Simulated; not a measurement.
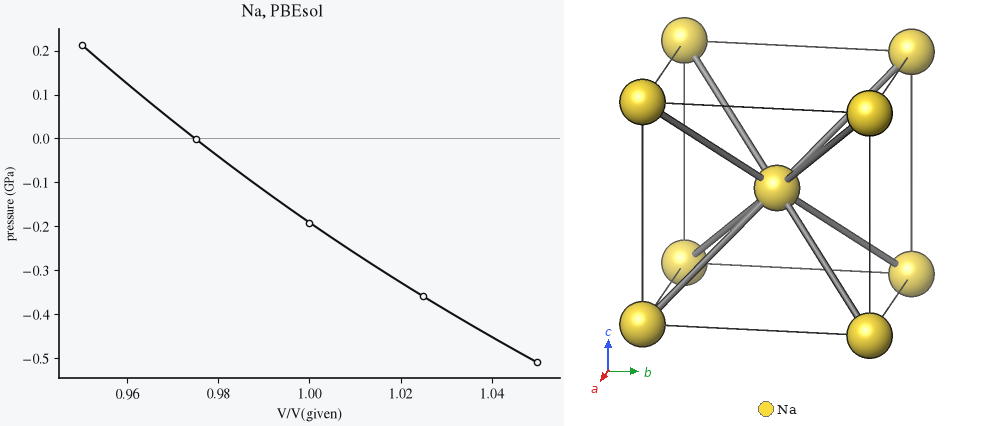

Figure. Pressure against V/V(given) for Na, space group Im-3m (No. 229). The conventional cell is drawn beside the plot.

V(given) is 37.26 Å³/atom.

The pressure falls from 0.213 GPa at V/V(given) 0.950 to −0.509 GPa at 1.050, and changes sign near 0.975. The volume at zero pressure from a fit of the pressures is 36.3 Å³/atom. The bulk modulus from that fit is 7.86 GPa.

Calculation: periodic Kohn-Sham DFT of a crystal at fixed atoms, scaled to the stated factor times the given cell; pressure positive in compression. Level: PBEsol.

- method: frozen-core PAW
- relativity: scalar
- k mesh: 12×12×12
- occupations: Fermi–Dirac
- smearing width: 0.05 eV
- wave cutoff: 420 eV
- PAW set: soft_2

Cell as given: a = 3.644 Å, b = 3.644 Å, c = 3.644 Å, α = 109.47°, β = 109.47°, γ = 109.47°; 1 atom.

Keep in mind: PAW files made with PBE.

Run times: 5 timed runs behind this took 0.69 to 3.2 s of wall time each (median 0.71 s), on one thread (processor not recorded). The program was a development build.
